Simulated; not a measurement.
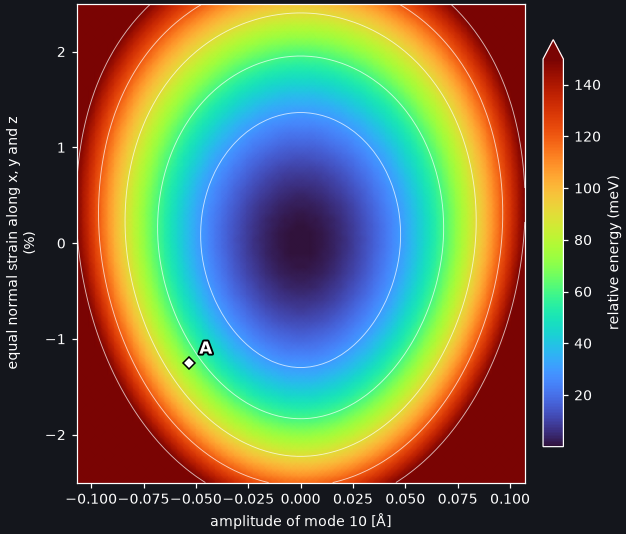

ZnS (P6_3mc, No. 186; 4 atoms in the cell). The energy is mapped over a normal mode and a strain (zone-centre modes of the 4-atom cell of this scan) (x along [1 0 0], y along [1 2 0], z along [0 0 1] of the conventional cell). Coordinates scanned: (1) amplitude of mode 10 (287 cm⁻¹), largest displacement in the unstrained cell; (2) equal normal strain along x, y and z. Nothing is relaxed (the pattern is fixed in fractional coordinates). The grid has 5 × 5 points; 15 points were computed and 10 follow by symmetry. Points are written as (first, second). Energies are in meV per cell, from the lowest grid point. Theory: DFT PBEsol, scalar-relativistic, plane waves, PAW. Settings: cutoff 520 eV, k-mesh 9×9×6 in the order of the run's cell vectors, gaussian smearing 0.05 eV, no spin polarisation.

The picture shows a smooth colour map with a few white contour lines, one colour for all values above the top of the scale, the point A. Between grid points the surface is interpolated.

Which way does the force act at A, and how strong is it?

Answer. A, at (−0.053 Å, −1.25 %), is not a stationary point. The computed force is 1600 meV for each Å towards larger values of the first coordinate and 49 meV for each 1 % towards larger values of the second coordinate.

The run behind this (4 atoms in its input) needed 12 min on one thread of Arm Neoverse N1. Launch command: `dft run input.yaml --threads 1 --pin off --max-ram 2048MiB --backend cpu --events-out ev --progress --plain --runs-dir out`. The host was shared, so the time is rough. The program was a development build.
